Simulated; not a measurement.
## RuN: geometry relaxation (part 2 of 2)

Continued. System: RuN (Fm-3m, 2 atoms in the cell). Method: DFT, PBE, plane waves, PAW, spin-polarised; cutoff 420 eV, 16×16×16 k-mesh, Gaussian smearing of 0.1 eV, collinear spins. The structure was made by swapping elements on the sites of another compound; it need not be a known phase.

Geometry of the input (Å; fractional positions):
```
0.0000  2.1573  2.1573
2.1573  0.0000  2.1573
2.1573  2.1573  0.0000
Ru 0.5000  0.5000  0.5000
N  0.0000  0.0000  0.0000
```

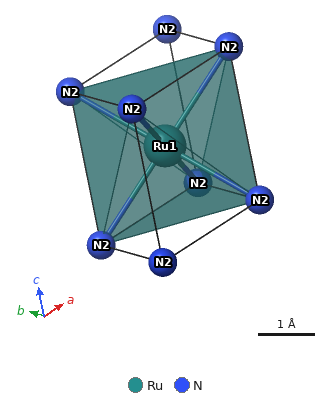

Fig. 1: The geometry at step 2 of the log (polyhedral view of the cell of the calculation, seen slightly off an axis; polyhedra are completed across the faces of the cell; atoms are numbered from 1 in the order of the input).

The program's output, continued
```
SCF iter   1: F=—  HF=-6260.855921 eV  |F-HF|=—  |Δ(HF+E_count)|=         —  Δρ=1.74e-5 (↑1.63e-5 ↓1.74e-5)  dr2=1.22e-7  dr2_m=5.86e-9  M=0.697 μB ∫|m|=0.699 μB  β_m=0.65  ethr=6.55e-9  ⟨swp⟩=3.1  Hψ=33913  notcnv=0
SCF iter   2: F=—  HF=-6260.855920 eV  |F-HF|=—  |Δ(HF+E_count)|=   8.78e-8  Δρ=1.38e-5 (↑1.38e-5 ↓1.23e-5)  dr2=1.34e-7  dr2_m=9.47e-10  M=0.697 μB ∫|m|=0.699 μB  β_m=0.33  ethr=5.79e-10  ⟨swp⟩=2.0  Hψ=6407  notcnv=0
SCF iter   3: F=—  HF=-6260.855920 eV  |F-HF|=—  |Δ(HF+E_count)|=   3.33e-8  Δρ=5.86e-6 (↑5.86e-6 ↓5.14e-6)  dr2=6.91e-9  dr2_m=9.59e-10  M=0.697 μB ∫|m|=0.699 μB  β_m=0.66  ethr=5.79e-10  ⟨swp⟩=2.3  Hψ=5965  notcnv=0
SCF iter   4: F=—  HF=-6260.855921 eV  |F-HF|=—  |Δ(HF+E_count)|=   8.83e-8  Δρ=2.71e-6 (↑1.81e-6 ↓2.71e-6)  dr2=4.61e-9  dr2_m=6.27e-11  M=0.697 μB ∫|m|=0.699 μB  β_m=0.72  ethr=3.29e-11  ⟨swp⟩=2.0  Hψ=6318  notcnv=0
SCF iter   5: F=—  HF=-6260.855921 eV  |F-HF|=—  |Δ(HF+E_count)|=   9.95e-9  Δρ=1.91e-6 (↑1.31e-6 ↓1.91e-6)  dr2=1.02e-9  dr2_m=2.79e-10  M=0.697 μB ∫|m|=0.699 μB  β_m=0.86  ethr=2.19e-11  ⟨swp⟩=2.1  Hψ=6151  notcnv=0
SCF iter   6: F=—  HF=-6260.855921 eV  |F-HF|=—  |Δ(HF+E_count)|=   3.85e-9  Δρ=1.00e-6 (↑7.61e-7 ↓1.00e-6)  dr2=2.22e-10  dr2_m=9.55e-11  M=0.697 μB ∫|m|=0.699 μB  β_m=0.93  ethr=4.88e-12  ⟨swp⟩=2.0  Hψ=6468  notcnv=0
SCF iter   7: F=—  HF=-6260.855921 eV  |F-HF|=—  |Δ(HF+E_count)|=  3.69e-10  Δρ=2.34e-7 (↑2.34e-7 ↓1.67e-7)  dr2=4.14e-12  dr2_m=6.17e-12  M=0.697 μB ∫|m|=0.699 μB  β_m=0.97  ethr=1.06e-12  ⟨swp⟩=2.1  Hψ=6772  notcnv=0
SCF iter   8: F=-6260.855921 eV  HF=-6260.855921 eV  |F-HF|=1.55e-11  |Δ(HF+E_count)|=  1.55e-11  Δρ=1.35e-7 (↑1.35e-7 ↓1.25e-7)  dr2=1.59e-11  dr2_m=3.04e-13  M=0.697 μB ∫|m|=0.699 μB  ethr=1.00e-12  ⟨swp⟩=2.8  Hψ=13852  notcnv=0
SCF 3 converged in 8 iterations: F = -6260.855921 eV  dr2 = 1.59e-11
relax step   3: F+E_penalty+E_count = -6260.85592056 eV  Δ(F+E_penalty+E_count) = +2.331e-4 eV  max|allowed force component| = 2.130e-29 eV/Å  Δτ_max = 0.0000 Å  P = -0.058 GPa  Ω = 20.005 Å³  stress off target by 5.85e-2 GPa  SCF on the basis re-selected at this cell (its energy is not comparable with the rows above)  (8 SCF iters)
```

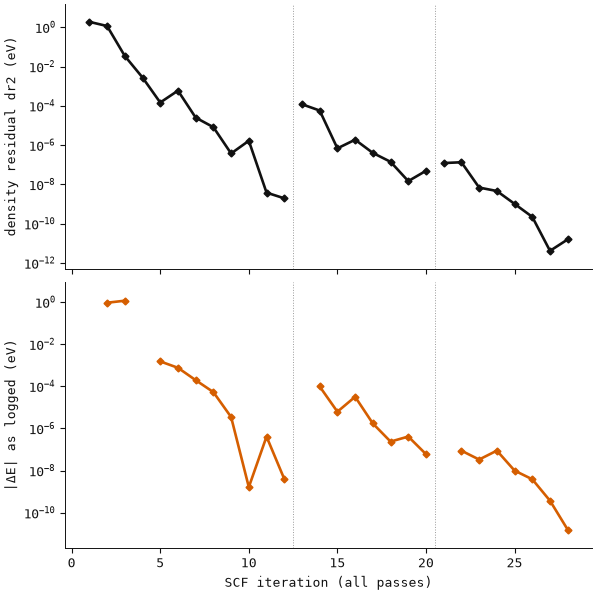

Fig. 2: Convergence of the self-consistent field: density residual dr2 and size of the energy change against the SCF iteration. The dotted lines part the SCF passes of the relaxation: geometry steps, rejected trials and re-solves on a re-selected basis. The passes take 12, 8 and 8 iterations.

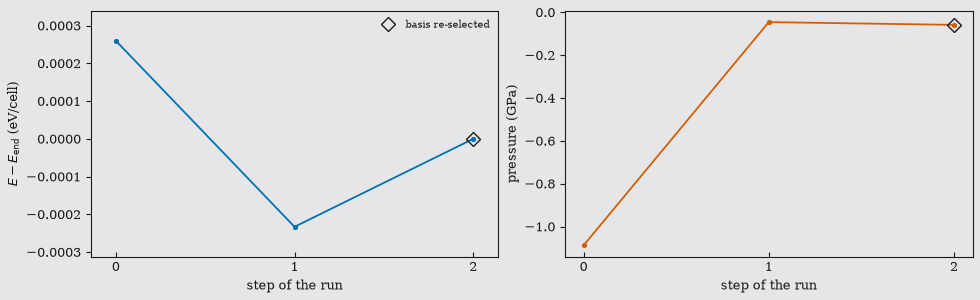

Fig. 3: Progress of the relaxation, step by step (the first geometry is step 0 here and step 1 in the log). No atom moves by more than 0.005 Å relative to the cell. Cell: a = b = c 4.315 → 4.309 Å (−0.1 %). Volume −0.4 %. The space group stays Fm-3m (No. 225). The energy falls by 0.5 meV per cell of the calculation in 1 geometry step. All forces vanish by symmetry, so only the cell relaxes. The pressure goes from −1.09 to −0.06 GPa. A last SCF at the same geometry on a re-selected plane-wave basis shifts the energy by +0.2 meV per cell of the calculation.

```
basis re-selected at this cell: Δ(F+E_penalty+E_count) = +2.331e-4 eV, ΔP = -0.013 GPa vs the last step (what re-selecting the basis moved, of the pressure what is left beyond the Pulay correction that the steps carried, after the strain that the cell walked since its last selection, with what the two solves' SCF thresholds leave and, on support functions, any second-order correction that the steps lacked; it is no measure of the basis error at this ecutwfc). This SCF's stress stands 5.85e-2 GPa from its target on what of the cell is left free (relax.cell.stress_tol is 1.00e-1 GPa) and its largest allowed force component is 2.13e-29 eV/Å (relax.f_tol is 1.00e-2 eV/Å): within both
SCF converged after 8 iterations
Magnetization: 0.6969 μB (10.8484 up, 10.1516 down)
Absolute magnetization: 0.6987 μB (∫|ρ↑−ρ↓|, with the PAW one-centre terms)
Spin contamination: 0.0030 ħ² per cell (⟨S²⟩ above its minimum at these occupations)
Per-site moments (μB) at R_I (Å): [(0.4846612929760767, 0.8887811682370444), (0.09825309277734212, 0.8887811682370444)]
Free energy (F): -6260.855921 eV
Harris-Foulkes:  -6260.855921 eV  (|F-HF|=1.55e-11)
Internal energy: -6260.836786 eV  (E = F + TS)
E sigma→0 (E₀):  -6260.846354 eV
Entropy (-TS):   -0.019134 eV (-9.567 meV/atom)
Fermi energy:    20.040845 eV
--- Per-component energies (eV) ---
  E_band       = -60.219146
  E_kinetic    = 643.762739
  E_local      = -1489.442659  (includes V_loc(G=0)·N_el)
  E_nonlocal   = 392.331962
  E_hartree    = 474.166351
  E_xc         = -249.040762
  E_vxc        = -313.571992  (∫ρ·V_xc dr)
  E_paw        = -3588.749387  (= ΣΔE_a)
  E_vpaw       = -241.631808  (= ΣTr[D̂ρ^β])
  E_aug_tail   = 0.000011  (compensation charges beyond the density's cutoff)
  E_ewald      = -2443.865043
  E_smearing   = -0.019134  (= −TS)
  E_closure    = 0.000000  (closes the sum)
  Σ components = -6260.855921   (vs F -6260.855921, Δ=0.00e0)
--- Forces (eV/Å), atoms counted from 1 ---
  atom   1  Ru     0.00000000    -0.00000000     0.00000000
  atom   2  N     -0.00000000     0.00000000    -0.00000000
  max |Σ_I F_I| component: 4.15e-29 eV/Å
--- Stress (GPa, compression-positive) ---
       -0.058499      -0.000000      -0.000000
       -0.000000      -0.058499       0.000000
       -0.000000       0.000000      -0.058499
  P = ⅓ Tr σ = -0.0585 GPa (-0.585 kbar)
--- Band table (eV; the first three rows and the last of 290) ---
  k-point 0 ↑: bands = ["-53.4170", "-23.3065", "-23.3065", "-23.3065", "2.5963", "16.8123", "16.8123", "16.8123", "17.5310", "17.5310", "17.5310", "17.9594", "17.9594", "24.0865", "32.4724"]
  k-point 1 ↑: bands = ["-53.4156", "-23.3197", "-23.3079", "-23.3079", "2.6673", "16.3512", "16.5495", "16.5495", "17.0934", "17.0934", "17.7796", "18.8002", "18.8002", "24.3215", "32.6014"]
  k-point 2 ↑: bands = ["-53.4115", "-23.3574", "-23.3121", "-23.3121", "2.8740", "15.4879", "15.7456", "15.7456", "17.2191", "17.2191", "18.1021", "19.8880", "19.8880", "24.9273", "32.8820"]
  k-point 144 ↓: bands = ["-52.9374", "-23.0683", "-23.0683", "-22.9812", "4.4304", "13.7177", "14.0373", "14.0373", "19.3549", "19.3549", "20.4149", "21.1932", "22.3100", "31.4017", "32.0201"]
--- Relaxed structure (2 steps of the walk, 2 accepted, 1 SCFs on fresh bases) ---
  F+E_penalty+E_count = -6260.85592056 eV   max|allowed force component| = 2.130e-29 eV/Å   (the final SCF, on the basis selected at the relaxed cell)
  cell:  # Å, volume = 20.0052 Å³
    - [-7.426604256930339e-36, 2.1546210139079864, 2.1546210139079864]
    - [2.1546210139079864, -1.5923037602798714e-36, 2.1546210139079864]
    - [2.1546210139079864, 2.1546210139079864, 2.6011774708946967e-35]
  atoms:
    - { symbol: Ru, position: [0.5, 0.5, 0.5] }
    - { symbol: N, position: [1.7669398876056492e-35, -1.906435141890306e-35, -9.764667799925955e-36] }
```

Trajectory as extended XYZ (Å, eV, eV/Å), 3 frames, from step=1 to step=3
```
2
Lattice="0.0000 2.1573 2.1573 2.1573 0.0000 2.1573 2.1573 2.1573 0.0000" Properties=species:S:1:pos:R:3:forces:R:3 step=1 energy=-6260.85566 pressure_GPa=-1.09
Ru    2.1573    2.1573    2.1573    0.0000   0.0000   0.0000
N     0.0000    0.0000    0.0000    0.0000   0.0000   0.0000
2
Lattice="0.0000 2.1546 2.1546 2.1546 0.0000 2.1546 2.1546 2.1546 0.0000" Properties=species:S:1:pos:R:3:forces:R:3 step=2 energy=-6260.85615 pressure_GPa=-0.05
Ru    2.1546    2.1546    2.1546    0.0000   0.0000   0.0000
N     0.0000    0.0000    0.0000    0.0000   0.0000   0.0000
2
Lattice="0.0000 2.1546 2.1546 2.1546 0.0000 2.1546 2.1546 2.1546 0.0000" Properties=species:S:1:pos:R:3:forces:R:3 step=3 energy=-6260.85592 pressure_GPa=-0.06
Ru    2.1546    2.1546    2.1546    0.0000   0.0000   0.0000
N     0.0000    0.0000    0.0000    0.0000   0.0000   0.0000
```

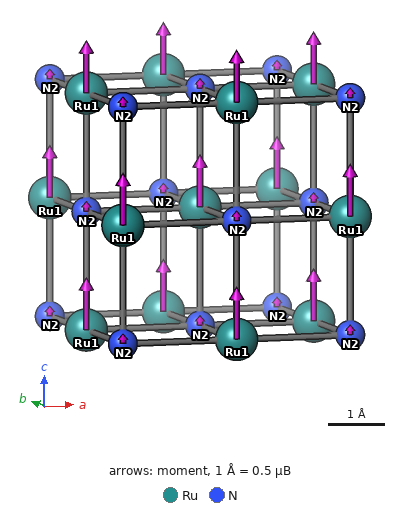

Fig. 4: Magnetic moments of the sites as pink arrows (ball-and-stick view of the cell 4 times as large as that of the calculation, set on its symmetry axes, seen slightly off an axis; atoms are numbered from 1 in the order of the input); small moments hardly show. The run is collinear, so the axis drawn is arbitrary. Site moments: Ru1 (0.48 μB); N2 (0.10 μB). They are counted near the atoms and needn't add up to the moment of the cell.

Results in brief

- outcome: converged
- space group (tolerance 0.01 Å): Fm-3m (225)
- electrons treated: 21
- free energy: −6260.8559 eV
- Fermi energy: 20.041 eV
- gap on the k-point mesh: none (metallic)
- net moment of the cell: 0.70 μB
- integrated absolute moment: 0.70 μB
- pressure: −0.06 GPa
- final volume: 20.01 Å³
- largest force (length of the vector) at the end: under 0.001 eV/Å
- final cell: a = 3.047 Å, b = 3.047 Å, c = 3.047 Å, α = 60.00°, β = 60.00°, γ = 60.00°
- hardware: 1 thread of Arm Neoverse V2, 24 GiB of memory available, shared host
- wall time: 20 s
- peak memory: 0.4 GiB

Remarks

Settings noted for this run: basis.ecutrho_ratio set to 12; scf.initial_density.chi_scale set to 0.0.
